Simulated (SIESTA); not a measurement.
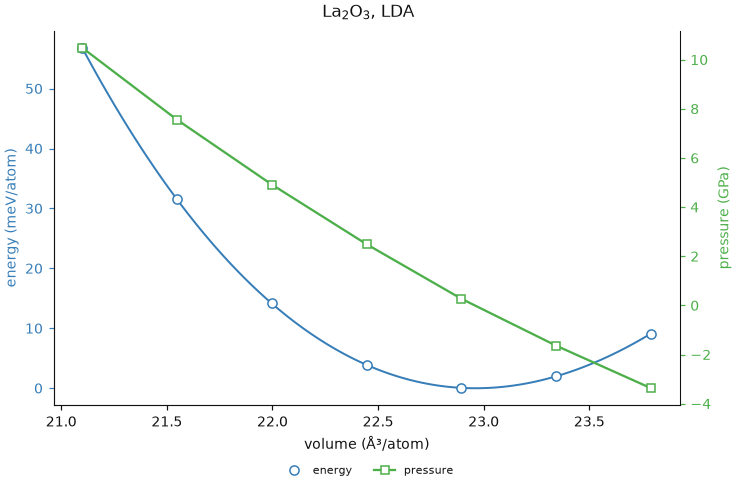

Figure. Energy and pressure against volume for La₂O₃, space group P-62m (No. 189).

A third-order Birch–Murnaghan fit gives V0 = 22.96 Å³/atom, B0 = 104 GPa and B′ = 4.4. The energy is 56.79 meV/atom at volume 21.10 Å³/atom and 9.11 meV/atom at 23.79 Å³/atom; the lowest computed point is at volume 22.89 Å³/atom (0.06 meV/atom). The pressure falls from 10.49 GPa at volume 21.10 Å³/atom to −3.37 GPa at 23.79 Å³/atom, and changes sign near 22.96 Å³/atom.

How it was computed, with SIESTA 5.4.2: DFT in numerical atomic orbitals with pseudopotentials, no spin polarisation; energies at scaled volumes of the given cell, shape and fractions fixed, counted from the fit's minimum, third-order Birch-Murnaghan fit. Level: LDA.

- k mesh: 4×4×6
- occupations: Fermi–Dirac
- smearing width: 0.05 eV
- potentials: PseudoDojo 0.4 standard, converted to PSML, two zetas on semicore shells
- program settings: basis DZP, mesh cutoff 800 Ry

Structure:
```yaml
crystal:
  lattice:
    - [6.26678, 0.00000, 0.00000]
    - [-3.13339, 5.42719, 0.00000]
    - [0.00000, 0.00000, 3.29977]
  atoms:
    - { symbol: La, position: [0.66667, 0.33333, 0.50000] }
    - { symbol: La, position: [0.33333, 0.66667, 0.50000] }
    - { symbol: O, position: [0.50801, 0.00000, 0.00000] }
    - { symbol: O, position: [0.00000, 0.50801, 0.00000] }
    - { symbol: O, position: [0.49199, 0.49199, 0.00000] }
```

Keep in mind: mulliken charges of long orbitals; potentials made for another functional; the atomic fractions, and in a volume scan the shape, are frozen while scaling, which makes layered, chain and framework solids too stiff.

The LDA equation of state behind this (5 atoms in its input) took 12 min (wall time) on one thread of Arm Neoverse V1. The host was shared with other jobs, which can slow a run.
